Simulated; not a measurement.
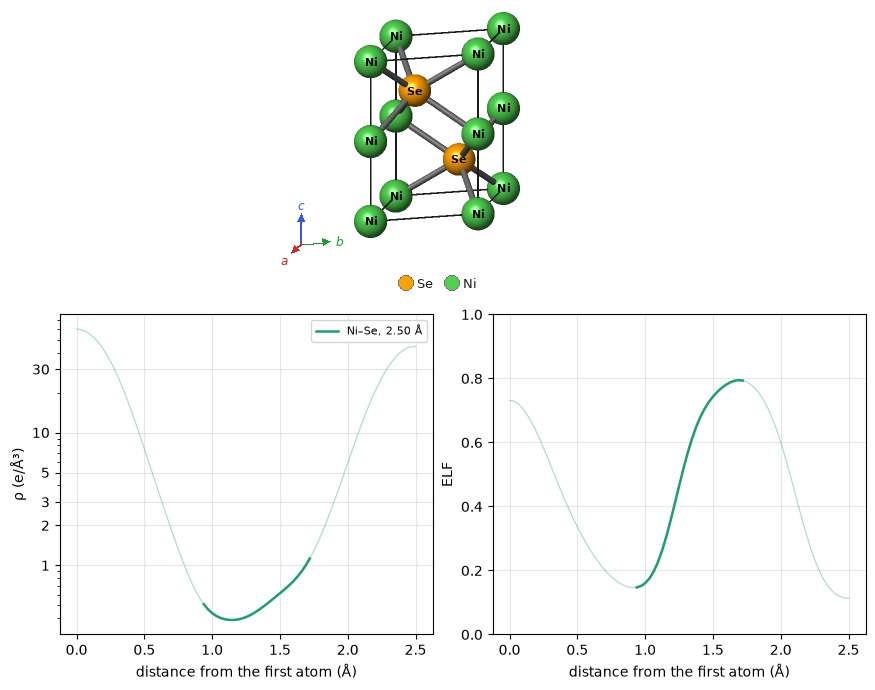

Figure. NiSe. Valence pseudo-density and ELF along straight lines between neighbouring atoms. Thin, pale parts lie inside the atomic spheres. The structure is drawn too.

Space group P6₃/mmc; the program warned that a starting moment wasn't kept; spin-polarised, but the moments vanished.

Theory: Kohn-Sham DFT of a periodic cell, PBE, built-in PAW.

Core electrons are frozen (PAW), and the valence fields are smoothed inside the atomic spheres.

> What can be read from the curves?

Ni–Se (2.50 Å): ρ at the midpoint is about 0.41 e/Å³; the ELF is about 0.45 at the midpoint.

Cost: the PBE single point behind this took 6.1 s (wall time) on 2 threads of Intel Xeon 6975P-C (Granite Rapids). Shared host; development build.
